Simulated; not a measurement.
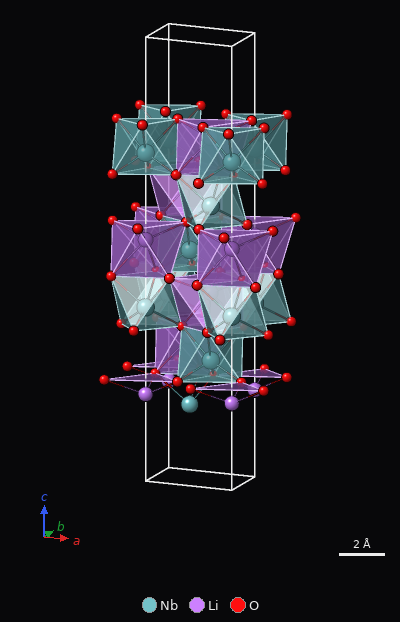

Fig. 1: The input geometry (polyhedral view of the cell of the calculation, with the vacuum cut short, seen slightly off an axis; polyhedra are completed across the faces of the cell). An atom can appear more than once, as a periodic image.

# LiNbO3: single-point calculation (part 1 of 2)

The run: single-point calculation of LiNbO3 (slab, 30 atoms in the cell). Method and program: DFT PBE, scalar-relativistic, plane waves, PAW, no spin polarisation.

The structure derives from an entry of the Crystallography Open Database.

### What the program printed
```
Engine: dft, x86_64-unknown-linux-gnu
Pseudopotentials: kind: paw
Pseudopotential: Nb, paw, valence charge 13, recommended cutoff 420 eV (normal), Nb.paw
Pseudopotential: Li, paw, valence charge 3, recommended cutoff 420 eV (normal), Li.paw
Pseudopotential: O, paw, valence charge 6, recommended cutoff 420 eV (normal), O.paw
Functional definition: PBE
  parameter kappa = 0.804
  parameter beta = 0.06672455060314922
  exchange = pbe_x(kappa = kappa, mu = beta*pi^2/3)
  correlation = pbe_c(beta = beta)
Crystal: 30 atoms, lattice volume = 656.175 Å³
Basis set: ecut = 420 eV, 12845 PW (Γ), exchange–correlation on 72×72×384 points (8 copies of the dense FFT grid, shifted against one another)
Bands: 132, of which v1, the nominal top of the filled ones, is band 102 counted from 1 (101 counted from 0)
Symmetry: 3 space group operations
Space group: P3 (ITA 143), of the structure as read, at distance tolerance 8.7e-5 Å
k-points: 8 of 36 (time reversal used)
Non-local potential: Nb, projectors of the file, l = 0: 3, l = 1: 2, l = 2: 2, l = 3: 1
Non-local potential: Li, projectors of the file, l = 0: 3, l = 1: 2, l = 2: 1
Non-local potential: O, projectors of the file, l = 0: 2, l = 1: 2, l = 2: 1
PAW form: soft (Blöchl's): semilocal exchange-correlation on the pseudo side does not see the compensation charge
PAW one-centre angular grid: Nb, 590 points (default); XC on 64 Gauss nodes
PAW one-centre angular grid: Li, 110 points (default); XC on 64 Gauss nodes
PAW one-centre angular grid: O, 110 points (default); XC on 64 Gauss nodes
Initial density: superposition of atomic densities (neutral atoms: chi_scale 0, normalization atom), corrected by the library's trained network
Initial wavefunctions: pseudopotential atomic-orbital guess
Functional: x = pbe(κ = 0.804, μ = 0.2195149727645171), c = pbe(β = 0.06672455060314922)
SCF iter   1: F=—  HF=-38768.974834 eV  |F-HF|=—  |Δ(HF+E_count)|=         —  Δρ=1.91e-2  dr2=3.37e1  ethr=1.77e-3  p=-0.661 e·Å  D=-1.82e-1 V/Å  ΔV_dip=5.13 eV  dr2_dipole=3.02e1  V_vac-E_F(+/−)=9.10/3.98 eV  ⟨swp⟩=7.6  Hψ=4715  notcnv=0  defer=103
efield: sawtooth ramp at fractional position 0.9500 (placed from the atoms, in the widest stretch of the axis that holds none; the zero of the levels goes with the place), width 0.1000; the density the first Hamiltonian is built on has a dipole p = -0.661 e·Å; the dipole correction subtracts the counter field D = -1.82e-1 V/Å, which shifts the + side's vacuum level by +5.13 eV against the − side's; the planar-averaged density in the ramp window peaks in size at 4.2e-5 e/Å³
preconditioner: auto → LDOS  [metal: Δε(μ)=0.011 eV  Ē_g=10.195 eV  σ=0.050 eV  W_gap=0.13  n_scr=110 (ndim 8)  ℏωp=17.4 eV  f_vac=0.443  D(μ)=20.04/eV (n_scr^D=122)  β→1.0]
SCF iter   2: F=—  HF=-38768.936547 eV  |F-HF|=—  |Δ(HF+E_count)|=   3.83e-2  Δρ=2.51e-2  dr2=4.25e1  ethr=1.77e-3  p=-0.743 e·Å  D=-2.05e-1 V/Å  ΔV_dip=5.77 eV  dr2_dipole=3.85e1  V_vac-E_F(+/−)=9.43/3.66 eV  ⟨swp⟩=2.0  Hψ=1281  notcnv=0  defer=146
SCF iter   3: F=—  HF=-38768.791386 eV  |F-HF|=—  |Δ(HF+E_count)|=   1.45e-1  Δρ=1.05e-2  dr2=6.36e0  ethr=1.77e-3  p=-0.722 e·Å  D=-1.99e-1 V/Å  ΔV_dip=5.60 eV  dr2_dipole=5.33e0  V_vac-E_F(+/−)=9.36/3.76 eV  ⟨swp⟩=1.4  Hψ=905  notcnv=0  defer=146
SCF iter   4: F=—  HF=-38768.780964 eV  |F-HF|=—  |Δ(HF+E_count)|=   1.04e-2  Δρ=7.14e-3  dr2=5.93e-1  ethr=1.77e-3  p=-0.723 e·Å  D=-1.99e-1 V/Å  ΔV_dip=5.61 eV  dr2_dipole=3.22e-1  V_vac-E_F(+/−)=9.38/3.77 eV  ⟨swp⟩=1.2  Hψ=1218  notcnv=0  defer=112
SCF iter   5: F=—  HF=-38768.766882 eV  |F-HF|=—  |Δ(HF+E_count)|=   1.41e-2  Δρ=2.82e-3  dr2=2.91e-1  ethr=2.91e-4  p=-0.728 e·Å  D=-2.01e-1 V/Å  ΔV_dip=5.65 eV  dr2_dipole=1.54e-1  V_vac-E_F(+/−)=9.38/3.73 eV  ⟨swp⟩=1.0  Hψ=884  notcnv=0  defer=165
SCF iter   6: F=—  HF=-38768.764221 eV  |F-HF|=—  |Δ(HF+E_count)|=   2.66e-3  Δρ=2.37e-3  dr2=8.76e-2  ethr=1.42e-4  p=-0.730 e·Å  D=-2.01e-1 V/Å  ΔV_dip=5.67 eV  dr2_dipole=4.31e-4  V_vac-E_F(+/−)=9.39/3.73 eV  ⟨swp⟩=1.0  Hψ=884  notcnv=0  defer=171
SCF iter   7: F=—  HF=-38768.762613 eV  |F-HF|=—  |Δ(HF+E_count)|=   1.61e-3  Δρ=2.02e-3  dr2=1.22e-1  ethr=4.30e-5  p=-0.730 e·Å  D=-2.01e-1 V/Å  ΔV_dip=5.66 eV  dr2_dipole=5.65e-2  V_vac-E_F(+/−)=9.38/3.72 eV  ⟨swp⟩=1.5  Hψ=888  notcnv=0  defer=171
SCF iter   8: F=—  HF=-38768.760549 eV  |F-HF|=—  |Δ(HF+E_count)|=   2.06e-3  Δρ=1.49e-3  dr2=6.36e-2  ethr=4.30e-5  p=-0.730 e·Å  D=-2.01e-1 V/Å  ΔV_dip=5.66 eV  dr2_dipole=2.63e-2  V_vac-E_F(+/−)=9.38/3.71 eV  ⟨swp⟩=1.2  Hψ=887  notcnv=0  defer=171
SCF iter   9: F=—  HF=-38768.758656 eV  |F-HF|=—  |Δ(HF+E_count)|=   1.89e-3  Δρ=1.07e-3  dr2=2.22e-2  ethr=3.12e-5  p=-0.730 e·Å  D=-2.01e-1 V/Å  ΔV_dip=5.66 eV  dr2_dipole=7.78e-3  V_vac-E_F(+/−)=9.37/3.71 eV  ⟨swp⟩=2.0  Hψ=915  notcnv=0  defer=171
SCF iter  10: F=—  HF=-38768.757781 eV  |F-HF|=—  |Δ(HF+E_count)|=   8.75e-4  Δρ=6.23e-4  dr2=6.94e-3  ethr=1.09e-5  p=-0.730 e·Å  D=-2.01e-1 V/Å  ΔV_dip=5.67 eV  dr2_dipole=3.14e-3  V_vac-E_F(+/−)=9.37/3.71 eV  ⟨swp⟩=2.0  Hψ=916  notcnv=0  defer=171
SCF iter  11: F=—  HF=-38768.757512 eV  |F-HF|=—  |Δ(HF+E_count)|=   2.70e-4  Δρ=2.45e-4  dr2=2.52e-3  ethr=3.40e-6  p=-0.730 e·Å  D=-2.01e-1 V/Å  ΔV_dip=5.66 eV  dr2_dipole=1.68e-3  V_vac-E_F(+/−)=9.38/3.71 eV  ⟨swp⟩=2.0  Hψ=1030  notcnv=0  defer=171
SCF iter  12: F=—  HF=-38768.757463 eV  |F-HF|=—  |Δ(HF+E_count)|=   4.83e-5  Δρ=1.59e-4  dr2=3.55e-4  ethr=1.24e-6  p=-0.730 e·Å  D=-2.01e-1 V/Å  ΔV_dip=5.66 eV  dr2_dipole=1.20e-5  V_vac-E_F(+/−)=9.38/3.71 eV  ⟨swp⟩=1.8  Hψ=1011  notcnv=0  defer=167
SCF iter  13: F=—  HF=-38768.757514 eV  |F-HF|=—  |Δ(HF+E_count)|=   5.03e-5  Δρ=1.13e-4  dr2=2.78e-4  ethr=1.74e-7  p=-0.730 e·Å  D=-2.01e-1 V/Å  ΔV_dip=5.66 eV  dr2_dipole=1.12e-4  V_vac-E_F(+/−)=9.38/3.72 eV  ⟨swp⟩=2.0  Hψ=1368  notcnv=0  defer=167
SCF iter  14: F=—  HF=-38768.757532 eV  |F-HF|=—  |Δ(HF+E_count)|=   1.87e-5  Δρ=8.26e-5  dr2=7.95e-5  ethr=1.36e-7  p=-0.729 e·Å  D=-2.01e-1 V/Å  ΔV_dip=5.66 eV  dr2_dipole=2.22e-5  V_vac-E_F(+/−)=9.38/3.72 eV  ⟨swp⟩=1.9  Hψ=999  notcnv=0  defer=161
SCF iter  15: F=—  HF=-38768.758085 eV  |F-HF|=—  |Δ(HF+E_count)|=   5.52e-4  Δρ=5.14e-5  dr2=7.37e-5  ethr=3.90e-8  p=-0.729 e·Å  D=-2.01e-1 V/Å  ΔV_dip=5.66 eV  dr2_dipole=4.91e-5  V_vac-E_F(+/−)=9.38/3.72 eV  ⟨swp⟩=2.0  Hψ=1370  notcnv=0  defer=162
SCF iter  16: F=—  HF=-38768.758086 eV  |F-HF|=—  |Δ(HF+E_count)|=   1.42e-6  Δρ=2.71e-5  dr2=1.24e-5  ethr=3.61e-8  p=-0.729 e·Å  D=-2.01e-1 V/Å  ΔV_dip=5.66 eV  dr2_dipole=6.29e-6  V_vac-E_F(+/−)=9.38/3.72 eV  ⟨swp⟩=1.1  Hψ=895  notcnv=0  defer=162
SCF iter  17: F=—  HF=-38768.758089 eV  |F-HF|=—  |Δ(HF+E_count)|=   3.18e-6  Δρ=1.27e-5  dr2=2.76e-6  ethr=6.10e-9  p=-0.729 e·Å  D=-2.01e-1 V/Å  ΔV_dip=5.66 eV  dr2_dipole=1.39e-6  V_vac-E_F(+/−)=9.38/3.72 eV  ⟨swp⟩=2.1  Hψ=1281  notcnv=0  defer=162
SCF iter  18: F=—  HF=-38768.758091 eV  |F-HF|=—  |Δ(HF+E_count)|=   2.07e-6  Δρ=8.88e-6  dr2=9.11e-7  ethr=1.35e-9  p=-0.729 e·Å  D=-2.01e-1 V/Å  ΔV_dip=5.66 eV  dr2_dipole=3.14e-7  V_vac-E_F(+/−)=9.38/3.72 eV  ⟨swp⟩=2.0  Hψ=1330  notcnv=0  defer=162
SCF iter  19: F=—  HF=-38768.758092 eV  |F-HF|=—  |Δ(HF+E_count)|=   3.99e-7  Δρ=3.95e-6  dr2=3.08e-7  ethr=4.47e-10  p=-0.729 e·Å  D=-2.01e-1 V/Å  ΔV_dip=5.66 eV  dr2_dipole=1.36e-7  V_vac-E_F(+/−)=9.38/3.72 eV  ⟨swp⟩=2.0  Hψ=1249  notcnv=0  defer=162
SCF iter  20: F=—  HF=-38768.758092 eV  |F-HF|=—  |Δ(HF+E_count)|=   1.93e-7  Δρ=2.91e-6  dr2=1.14e-7  ethr=1.51e-10  p=-0.729 e·Å  D=-2.01e-1 V/Å  ΔV_dip=5.66 eV  dr2_dipole=1.39e-9  V_vac-E_F(+/−)=9.38/3.72 eV  ⟨swp⟩=2.0  Hψ=1273  notcnv=0  defer=162
SCF iter  21: F=-38768.758092 eV  HF=-38768.758092 eV  |F-HF|=3.99e-8  |Δ(HF+E_count)|=   1.02e-7  Δρ=1.98e-6  dr2=8.82e-8  ethr=4.90e-11  p=-0.729 e·Å  D=-2.01e-1 V/Å  ΔV_dip=5.66 eV  dr2_dipole=3.56e-8  V_vac-E_F(+/−)=9.38/3.72 eV  ⟨swp⟩=24.4  Hψ=8920  notcnv=0
WARN: efield: at this solve's end the planar-averaged density reaches 1.84e-5 e/Å³ inside the ramp window [0.9145, 0.0855] (bound 1e-5 e/Å³); the window's nearer edge stands 5.09 Å from this solve's nearest atom along the axis. Its work functions, free energy, forces, stress, dipole, levels and responses can be off, and this figure does not tell by how much. A short vacuum, a low `basis.ecutwfc` or `basis.ecutrho_ratio` and negative occupations (`scf.occupations.method`) can put density there. See the manual's quickstart, § The vacuum guard
SCF 1 converged in 21 iterations: F = -38768.758092 eV  dr2 = 8.82e-8
  greatest PAW one-centre occupation: 1.000 electrons in one spin orbital (limit 2), on the Li atom at site 1 (counted from 0), in its partial waves of l = 0
```

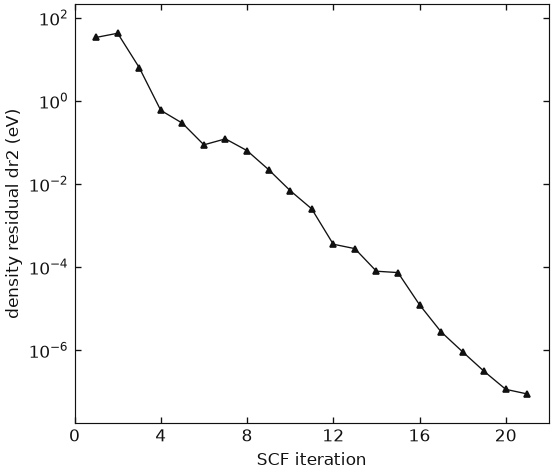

Fig. 2: Convergence of the self-consistent field: density residual dr2 against the SCF iteration. The residual falls almost steadily, with no more than small rises.

```
WARN: The output density's exchange-correlation potential varies sharply where the density is thin. Do not read a vacuum level from v_tot or v_xc, or from such a field of the output density. On a cell that repeats whose density bears no net charge and no dipole along the vacuum's axis use v_es (v_loc + v_h of the components); under efield.dipole_correction with no amplitude use v_es + v_field, which holds any external_charges[].barrier, or the levels of the report's work_function block, which leave it out; under a non-zero efield.amplitude the vacuum is tilted and has no level; on a cell that repeats and bears such a dipole with no correction it is tilted too, and efield.dipole_correction with no amplitude gives each side of its ramp a level where efield: is served; in a cell that repeats whose density bears a net charge (total_charge, or a fill off its count) it is curved and has none; of a slab under crystal.periodic whose density bears no net charge use v_es, which has a level on each side, short of where the two are joined; of another it falls or rises all the way out and has none; of a slab beside external_charges read slab_vacuum_level instead, which it has where they leave it neutral. The grid or the basis barely resolves most such structure, and the values can differ between equally converged runs; as a rule a tighter scf.convergence.dr2_threshold does not remove it. Where the density itself ripples (under the LDA too) a higher basis.ecutwfc lessens it. The files hold the spikes' plane waves up to the density's cutoff. Files: v_tot_of_output_density and the like, and their columns of v_z.tsv (output.write_potential); v_xc_of_output_density and the like, and their columns of v_comp_z.tsv (output.write_potential_components). Measured: with its Gaussian average of σ = 0.25 Å subtracted twice, the exchange-correlation potential is over 0.1 eV at 43 of the grid points where the equally averaged density (valence and model cores) is under 1e-3 e/Å³, and 0.242 eV at the most among them, at an averaged density of 4.6e-7 e/Å³. The input density's (outcome.potential() and, of a run that writes arrays, v_tot and v_xc) is over 0.1 eV, so measured, at 255 points of its own thin density, 0.160 eV at the most. See output.write_potential in the manual, Limitations
SCF converged after 21 iterations
Free energy (F): -38768.758092 eV
Harris-Foulkes:  -38768.758092 eV  (|F-HF|=3.99e-8)
Internal energy: -38768.716134 eV  (E = F + TS)
E sigma→0 (E₀):  -38768.737113 eV
Entropy (-TS):   -0.041958 eV (-1.399 meV/atom)
Fermi energy:    0.980210 eV
Dipole field:    D = -0.201192 V/Å  (p = -0.729571 e·Å, saw-weighted, corrected)
Work function:   Φ+ = 9.3819 eV   Φ− = 3.7214 eV
Levels:          The Fermi level and band energies are counted from a zero that moves with the ramp; work functions are not
Vacuum region:   at the solve's end the planar-averaged density reaches 1.84e-5 e/Å³ inside the ramp window [0.9145, 0.0855] (bound 1e-5 e/Å³)
--- Per-component energies (eV) ---
  E_band       = -3106.467669
  E_kinetic    = 5617.356483
  E_local      = -202309.155414  (includes V_loc(G=0)·N_el)
  E_nonlocal   = 1360.124052
  E_hartree    = 98304.013373
  E_xc         = -2435.302480
  E_vxc        = -3039.855487  (∫ρ·V_xc dr)
  E_paw        = -21398.195410  (= ΣΔE_a)
  E_vpaw       = -1347.490508  (= ΣTr[D̂ρ^β])
  E_aug_tail   = 0.043569  (compensation charges beyond the density's cutoff)
  E_efield     = 0.073392  (sawtooth field / dipole correction)
  E_vefield    = 4.552649  (∫n·V_field dr)
  E_ewald      = 82092.326300
  E_smearing   = -0.041958  (= −TS)
  E_closure    = -0.000000  (closes the sum)
  Σ components = -38768.758092   (vs F -38768.758092, Δ=0.00e0)
--- Forces (eV/Å), atoms counted from 1 ---
  atom   1  Nb    -0.00000000    -0.00000000     3.42826045
  atom   2  Li    -0.00000000     0.00000000     0.74325830
  atom   3  O     -1.09304500     0.66001161    -2.00464323
  atom   4  O      1.11810932     0.61659894    -2.00464323
  atom   5  O     -0.02506432    -1.27661055    -2.00464323
  atom   6  Nb    -0.00000000     0.00000000     2.71400600
  atom   7  Li    -0.00000000    -0.00000000     0.29394284
  atom   8  O      0.32699552     0.24613514    -0.70836733
  atom   9  O     -0.37665704     0.16011886    -0.70836733
  atom  10  O      0.04966152    -0.40625400    -0.70836733
  atom  11  Nb     0.00000000     0.00000000     1.72719077
  atom  12  Li     0.00000000    -0.00000000     0.25147524
  atom  13  O     -0.34186327     0.25256607    -0.62545108
  atom  14  O      0.38966027     0.16977924    -0.62545108
  atom  15  O     -0.04779700    -0.42234531    -0.62545108
  atom  16  Nb    -0.00000000     0.00000000     1.62578763
  atom  17  Li    -0.00000000    -0.00000000     0.24767018
  atom  18  O      0.36359032     0.26450459    -0.63591551
  atom  19  O     -0.41086286     0.18262616    -0.63591551
  atom  20  O      0.04727254    -0.44713075    -0.63591551
  atom  21  Nb     0.00000000     0.00000000     1.70765309
  atom  22  Li     0.00000000    -0.00000000     0.31968393
  atom  23  O     -0.61971332     0.58116368    -0.82620392
  atom  24  O      0.81315917     0.24610564    -0.82620392
  atom  25  O     -0.19344585    -0.82726932    -0.82620392
  atom  26  Nb    -0.00000000     0.00000000     2.35264839
  atom  27  Li    -0.00000000    -0.00000000     0.36754895
  atom  28  O      1.30606895    -0.15417906    -0.45907218
  atom  29  O     -0.51951149     1.20817842    -0.45907218
  atom  30  O     -0.78655746    -1.05399936    -0.45907218
  max |Σ_I F_I| component: 1.66e-4 eV/Å
--- Stress (GPa, compression-positive) ---
       -1.193427      -0.000000       0.000000
        0.000000      -1.193427      -0.000000
        0.000000      -0.000000      -1.850662
  P = ⅓ Tr σ = -1.4125 GPa (-14.125 kbar)
--- Band table (eV; the first three rows and the last of 8) ---
  k-point 0: bands = ["-55.5823", "-55.3368", "-55.1693", "-54.6176", "-54.0395", "-53.2501", "-44.9478", "-44.0618", "-43.4080", "-42.8379", "-42.2431", "-41.8100", "-31.8569", "-31.8569", "-31.7553", "-31.4849", "-31.4056", "-31.4056", "-31.3599", "-31.3599", "-31.2923", "-30.8520", "-30.8520", "-30.7374", "-30.2761", "-30.2761", "-30.1577", "-29.5040", "-29.5040", "-29.3809", "-18.2888", "-17.7764", "-17.7764", "-17.3755", "-16.8985", "-16.8985", "-16.7322", "-16.2859", "-16.2859", "-16.1489", "-15.7146", "-15.7146", "-15.5286", "-15.1186", "-15.1186", "-14.6394", "-14.2255", "-14.2255", "-5.4617", "-5.4617", "-5.3246", "-5.1800", "-5.1800", "-4.7046", "-4.5498", "-4.5498", "-4.2051", "-4.1393", "-4.1393", "-3.9266", "-3.8440", "-3.8440", "-3.5201", "-3.3802", "-3.3802", "-3.1452", "-3.1452", "-3.1210", "-2.8681", "-2.7031", "-2.6192", "-2.6192", "-2.3815", "-2.3527", "-2.3527", "-2.2419", "-2.2419", "-2.0210", "-1.8457", "-1.5732", "-1.5732", "-1.5106", "-1.4167", "-1.4167", "-1.2591", "-1.0259", "-1.0259", "-0.8367", "-0.7484", "-0.7484", "-0.6706", "-0.2034", "-0.2034", "-0.0114", "0.3210", "0.3403", "0.3403", "0.4605", "0.5648", "0.8145", "0.8145", "0.8758", "0.8758", "1.1458", "1.3117", "1.3117", "1.9981", "1.9981", "3.0107", "3.0539", "3.0539", "3.5811", "3.7096", "3.7096", "4.1700", "4.1870", "4.1870", "4.4804", "4.7803", "4.7888", "4.7888", "5.5999", "5.6578", "5.6578", "6.0907", "6.5160", "6.5160", "6.8258", "7.3623", "7.3623", "7.4989", "7.8741"]
```

The PBE single point behind this (30 atoms in its input) took 59 s on 4 threads of Intel Xeon at 2.5 GHz (Skylake/Cascade Lake), with a peak memory of 2 GiB. The command was `dft run input.yaml --threads 4 --pin off --max-ram 10240MiB --backend cpu --events-out ev --progress --plain --runs-dir out`. The host was shared, and the program was a development build.
